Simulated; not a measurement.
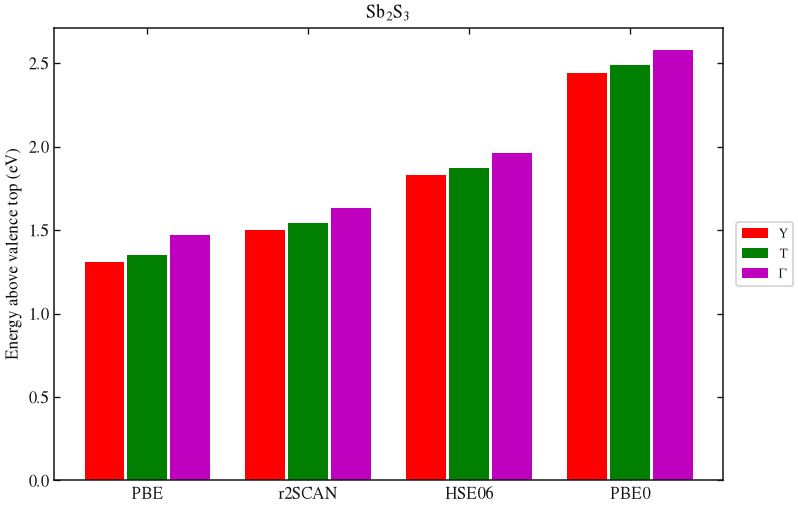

Lowest conduction level at each named k point, counted from the valence-band top at Γ, by several methods on one cell of Sb$_{2}$S$_{3}$, space group Pnma, 20 atoms in the cell, relaxed with r2SCAN+rVV10; a = 11.47 Å, b = 3.84 Å, c = 11.21 Å, α = 90.00°, β = 90.00°, γ = 90.00°. All runs are without spin-orbit coupling and carry no moments. In reduced coordinates of the cell that was run, Y is (0, 0, 0.5) and T is (0.5, 0, 0.5).

Q: Does HSE06 shift these levels rigidly from PBE?

A: The shifts are +0.52 eV at Y, +0.52 eV at T and +0.49 eV at Γ, and at points that aren't plotted +0.58 eV (X), +0.54 eV (S), +0.53 eV (Z), +0.56 eV (U) and +0.55 eV (R): over the named points that both runs hold, a spread of 0.09 eV on a mean of 0.54 eV, so one shift describes them only roughly.

Q: How do the methods rank at Y?

A: From low to high: PBE 1.31, r2SCAN 1.50, HSE06 1.83, PBE0 2.44 eV.

```
method  program  Y (eV)  T (eV)  Γ (eV)
   PBE  unnamed    1.31    1.35    1.47
r2SCAN  unnamed    1.50    1.54    1.63
 HSE06  unnamed    1.83    1.87    1.96
  PBE0  unnamed    2.44    2.49    2.58
```

Settings. PBE: built-in PAW set, 2×6×2 k mesh, 420 eV cutoff, Fermi-Dirac smearing of 0.02 eV. r2SCAN: built-in PAW set, 2×6×2 k mesh, 500 eV cutoff, fixed occupations. HSE06: built-in PAW set, 2×4×2 k mesh, 420 eV cutoff, fixed occupations. PBE0: built-in PAW set, 2×4×2 k mesh, 420 eV cutoff, fixed occupations.

Spin-orbit coupling is left out, which matters for Sb. The cell comes from a database of computed structures, and whether it is the stable form of this composition wasn't checked. r2SCAN, HSE06 and PBE0: the PAW data sets were made with another functional. LDA, GGA and most meta-GGA functionals understate gaps. HSE06 and PBE0: the k mesh is thin for exact exchange. In reduced coordinates of the cell that was run, X is (0, 0.5, 0), S is (0, 0.5, 0.5), Z is (0.5, 0, 0), U is (0.5, 0.5, 0) and R is (0.5, 0.5, 0.5).

Wall times with 20 atoms in the input: r2SCAN single point, 4.7 s; PBE band structure, 18 s; HSE06 single point, 2.7 min; PBE0 single point, 3 min. They ran on one NVIDIA H100 GPU, with 2 threads of AMD EPYC 7R13 (Zen 3). Each time covers all that its run computed. The hosts were shared, so the times are rough. The program was a development build.
